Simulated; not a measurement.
## Mending a single-point calculation on InCl

System: InCl (4 atoms in the cell).
Method of run 1: DFT PBE+D3(BJ), scalar-relativistic, plane waves, PAW.

The structure derives from a Materials Project entry. Text and figures count atoms from 1; the logs count them from 0 in places.

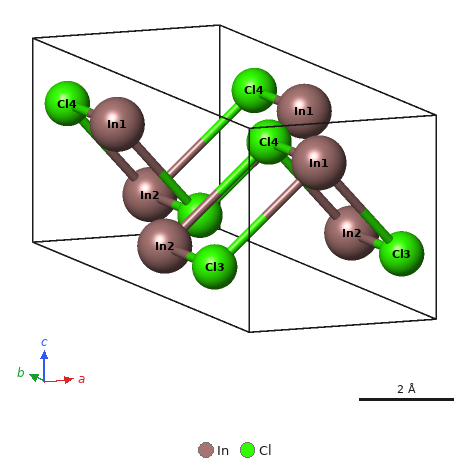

Fig. 1: The input geometry (ball-and-stick view of the cell 2 times as large as that of the calculation, set on its symmetry axes, seen slightly off an axis; atoms are numbered from 1 in the order of the input). Near neighbours in the crystal (not all of them lie inside the picture): In has 5 Cl at 2.82 to 3.16 Å; Cl has 5 In at 2.82 to 3.16 Å.

Input, run 1:
```yaml
crystal:
  lattice:
    - [2.1634359869, -6.1076366535, 0.0]
    - [2.1634359869, 6.1076366535, 0.0]
    - [0.0, 0.0, 4.43369647]
  atoms:
    - { symbol: In, position: [0.39030126, 0.60969874, 0.75] }
    - { symbol: In, position: [0.60969874, 0.39030126, 0.25] }
    - { symbol: Cl, position: [0.8404269, 0.1595731, 0.25] }
    - { symbol: Cl, position: [0.1595731, 0.8404269, 0.75] }
basis:
  ecutwfc: 420
kpoints:
  mp_grid: { grid: [4, 4, 4] }
hamiltonian:
  xc: pbe
  dispersion: d3bj
scf:
  occupations: { method: gaussian, width: 0.1 }
  mixing: { mixing_beta: 0.3 }
  max_iter: 72
output:
  forces: true
  stress: true
  eigenvalues: true
```

Command:
```bash
dft run input.yaml --threads 1 --pin off --max-ram 1331MiB --backend cpu --events-out ev --progress --plain --runs-dir out
```

Hardware: 1 CPU thread, shared host.

Output (run 1):
```
Error: YAML parse error: error: line 20 column 13: unknown field `mixing_beta`, expected one of algorithm, preconditioner, beta, beta_mag, beta_mag_transverse, tau, ndim, q_tf, eps_inf, rho_ref, vacuum_switching, restart, globalisation, spin_hold, negative_modes
  --> <input>:20:13
   |
18 | scf:
19 |   occupations: { method: gaussian, width: 0.1 }
20 |   mixing: { mixing_beta: 0.3 }
   |             ^ unknown field `mixing_beta`, expected one of algorithm, preconditioner, beta, beta_mag, beta_mag_transverse, tau, ndim, q_tf, eps_inf, rho_ref, vacuum_switching, restart, globalisation, spin_hold, negative_modes
21 |   max_iter: 72
22 | output:
   |
```

Question: Diagnose this run and give a change of the input that cures it.

Answer: The program refused the input: “YAML parse error: error: line 20 column 13: unknown field `mixing_beta`, expected one of algorithm, preconditioner, beta, beta_mag, beta_mag_transverse, tau, ndim, q_tf, eps_inf, rho_ref, vacuum_switching, restart, globalisation, spin_hold, negative_modes --> <input>:20:13 | 18 | scf: 19 | occupations: { method: …”

A run of the same system that converges differs from this input as follows (lines with − go, lines with + come):
```diff
-  mixing: { mixing_beta: 0.3 }
```

Output, shortened to warnings, some set-up lines, iterations and results (run 2):
```
Basis set: ecut = 420 eV, 2269 PW (Γ), exchange–correlation on 90×90×60 points (8 copies of the dense FFT grid, shifted against one another)
Symmetry: 8 space group operations
k-points: 21 of 64
Initial density: superposition of atomic densities (neutral atoms: chi_scale 0, normalization atom), corrected by the library's trained network
[...]
SCF iter   1: F=—  HF=-13358.926188 eV  |F-HF|=—  |Δ(HF+E_count)|=         —  Δρ=1.02e-3  dr2=1.20e-3  ethr=1.77e-3  ⟨swp⟩=6.0  Hψ=2212  notcnv=0
SCF iter   2: F=—  HF=-13358.923914 eV  |F-HF|=—  |Δ(HF+E_count)|=   2.27e-3  Δρ=6.03e-4  dr2=4.99e-4  ethr=3.00e-6  ⟨swp⟩=2.1  Hψ=1086  notcnv=0
SCF iter   3: F=—  HF=-13358.924106 eV  |F-HF|=—  |Δ(HF+E_count)|=   1.93e-4  Δρ=2.48e-4  dr2=7.05e-5  ethr=1.25e-6  ⟨swp⟩=2.0  Hψ=882  notcnv=0
SCF iter   4: F=—  HF=-13358.924116 eV  |F-HF|=—  |Δ(HF+E_count)|=   9.23e-6  Δρ=1.03e-4  dr2=1.31e-5  ethr=1.76e-7  ⟨swp⟩=3.0  Hψ=887  notcnv=0
SCF iter   5: F=—  HF=-13358.924116 eV  |F-HF|=—  |Δ(HF+E_count)|=   3.06e-7  Δρ=1.57e-5  dr2=5.58e-7  ethr=3.26e-8  ⟨swp⟩=2.0  Hψ=882  notcnv=0
SCF iter   6: F=-13358.924116 eV  HF=-13358.924116 eV  |F-HF|=1.69e-8  |Δ(HF+E_count)|=   2.74e-7  Δρ=6.57e-6  dr2=8.51e-8  ethr=2.50e-10  ⟨swp⟩=6.4  Hψ=2422  notcnv=0
SCF 1 converged in 6 iterations: F = -13358.924116 eV  dr2 = 8.51e-8
SCF converged after 6 iterations
Free energy (F): -13358.924116 eV
Harris-Foulkes:  -13358.924116 eV  (|F-HF|=1.69e-8)
Internal energy: -13358.924116 eV  (E = F + TS)
E sigma→0 (E₀):  -13358.924116 eV
Fermi energy:    6.053376 eV
--- Per-component energies (eV) ---
  E_band       = -178.545904
  E_kinetic    = 799.193272
  E_local      = -3046.632641  (includes V_loc(G=0)·N_el)
  E_nonlocal   = 788.941654
  E_hartree    = 1152.616765
  E_xc         = -646.414983
  E_vxc        = -443.326199  (∫ρ·V_xc dr)
  E_paw        = -9616.953001  (= ΣΔE_a)
  E_vpaw       = -581.957227  (= ΣTr[D̂ρ^β])
  E_aug_tail   = 0.000233  (compensation charges beyond the density's cutoff)
  E_ewald      = -2788.766618
  E_disp       = -0.908796  (pairwise vdW)
  E_smearing   = -0.000000  (= −TS)
  E_closure    = -0.000000  (closes the sum)
  Σ components = -13358.924116   (vs F -13358.924116, Δ=0.00e0)
--- Forces (eV/Å), atoms counted from 1 ---
  atom   1  In     0.00000000    -0.00983973     0.00000000
  atom   2  In    -0.00000000     0.00983973     0.00000000
  atom   3  Cl     0.00000000    -0.11920148     0.00000000
  atom   4  Cl    -0.00000000     0.11920148     0.00000000
  max |Σ_I F_I| component: 2.78e-17 eV/Å
--- Stress (GPa, compression-positive) ---
       -0.319701      -0.000000      -0.000000
       -0.000000       0.184960      -0.000000
       -0.000000      -0.000000      -0.250910
  P = ⅓ Tr σ = -0.1286 GPa (-1.286 kbar)
```

The two runs side by side:

| quantity | run 1 | run 2 |
| --- | --- | --- |
| outcome | refused | converged |
| free energy per atom (eV) | – | −3339.7310 |
| gap on the mesh (eV) | – | 1.41 |
| pressure (GPa) | – | −0.13 |
| volume per atom (Å³) | – | 29.29 |
| largest force (eV/Å) | – | 0.119 |
| SCF iterations | – | 6 |
| irreducible k-points | – | 21 |
| plane waves at Γ | – | 2269 |
